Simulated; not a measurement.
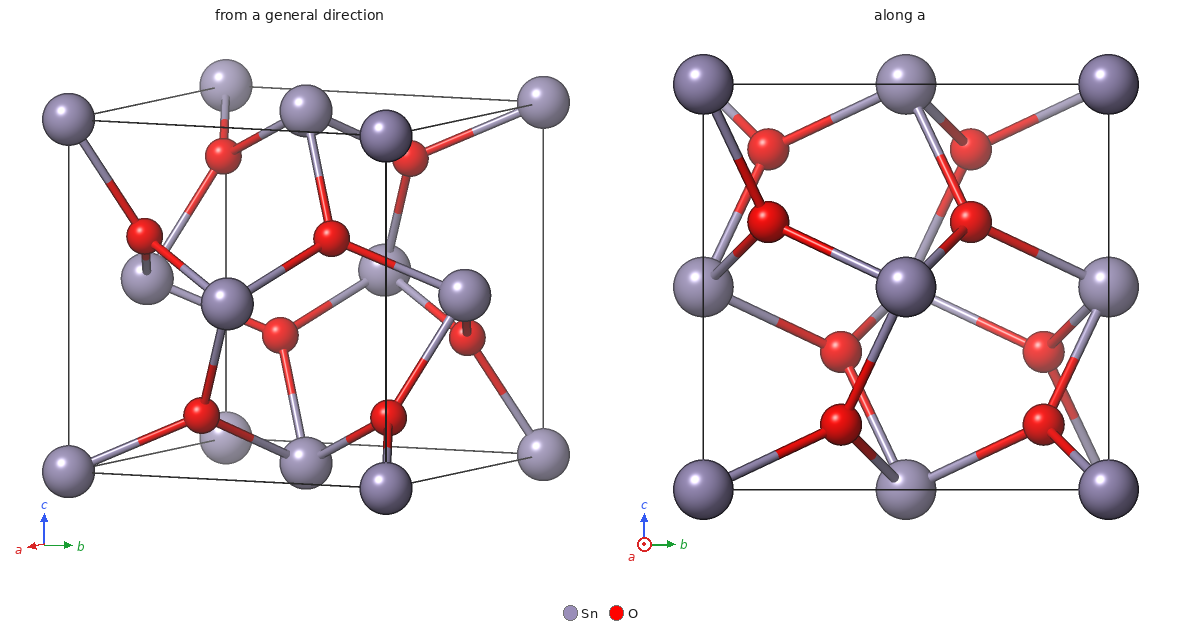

Shown here is a ball-and-stick view of the crystal, taken from a general direction and along the a axis. The lines enclose the conventional unit cell; boundary atoms appear with their images.

The cell is given by a = 5.10 Å, b = 5.10 Å, c = 5.10 Å, α = 90.00°, β = 90.00°, γ = 90.00°.

Pairs joined by sticks: O–Sn up to 2.62 Å (cut-off distances).

Question: What ratio of elements does the structure have?

Answer: SnO$_{2}$. The cell holds 4 Sn, 8 O, counting shared atoms by their share.

Question: Space group?

Answer: Pa-3 (No. 205), with Sn on 4a and O on 8c.

Question: What surrounds each O atom?

Answer: Each O has three Sn in a trigonal planar arrangement at about 2.1 Å.

Question: Describe the connectivity.

Answer: The bonds build a three-dimensional framework.

The structure comes from a structure listed in the Materials Project. Earlier steps of the study, as a rule a relaxation of our own, may have changed the cell and positions, so they can lie some per cent off the listed ones. A calculation with the program used it as input.

The PBE0 single point behind this (12 atoms in its input) took 81 s of wall time on one NVIDIA H100 GPU, with 2 threads of AMD EPYC 7R13 (Zen 3). The host was shared, so the time is rough. The program was a development build.
